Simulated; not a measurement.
Cell and atoms:

```xyz
2
Lattice="2.8624 0.0000 0.0000 0.0000 2.8624 0.0000 0.0000 0.0000 2.9912" Properties=species:S:1:pos:R:3 pbc="T T T"
Al    1.4312    1.4312    1.4956
Ni    0.0000    0.0000    0.0000
```

Characterise the structure given above.

It has the composition AlNi. The lattice is primitive tetragonal and the space group P4/mmm (No. 123). The cell has 2 atoms, namely 1 Al, 1 Ni.

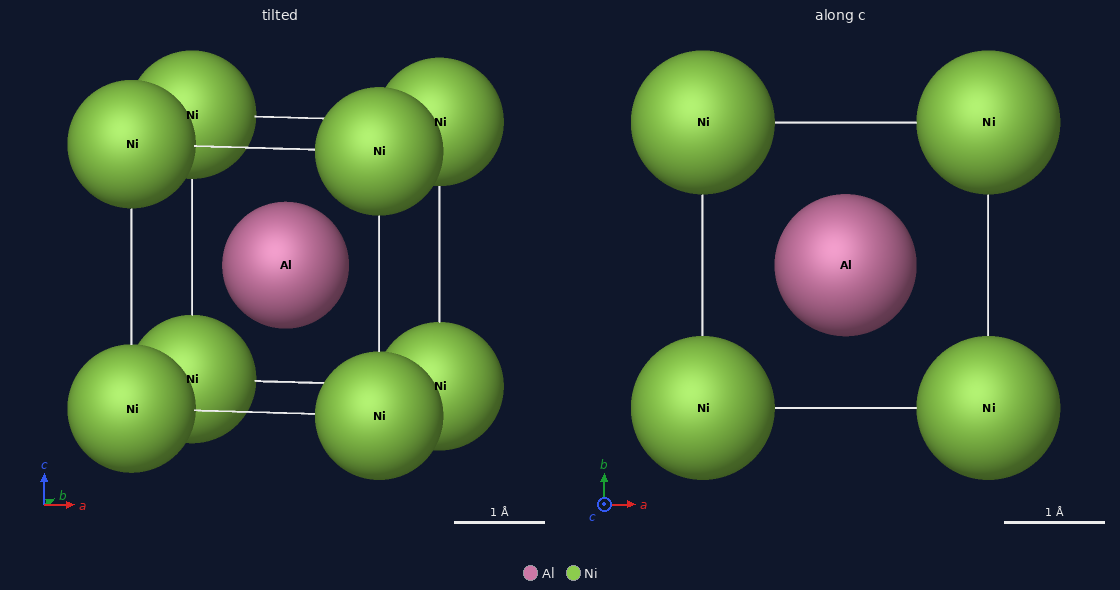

The figure gives a spheres-only picture of the atoms, viewed slightly off an axis and along the c axis. The parallelepiped is the conventional unit cell.

The structure was taken from a structure listed in the Materials Project. Later steps of the study changed the cell or its atoms. It was run through an electronic-structure code as a DFT input.

At this level of theory the cell isn't at rest (stretched, at -7 GPa), so its distances can differ from those at equilibrium, the more so the softer the solid.

Run time: the PBEsol single point behind this (2 atoms in its input) took 11 s on one thread of virtual AMD Turin (Zen 5), with a peak memory of 0.48 GiB. The host was shared, and the program was a development build.
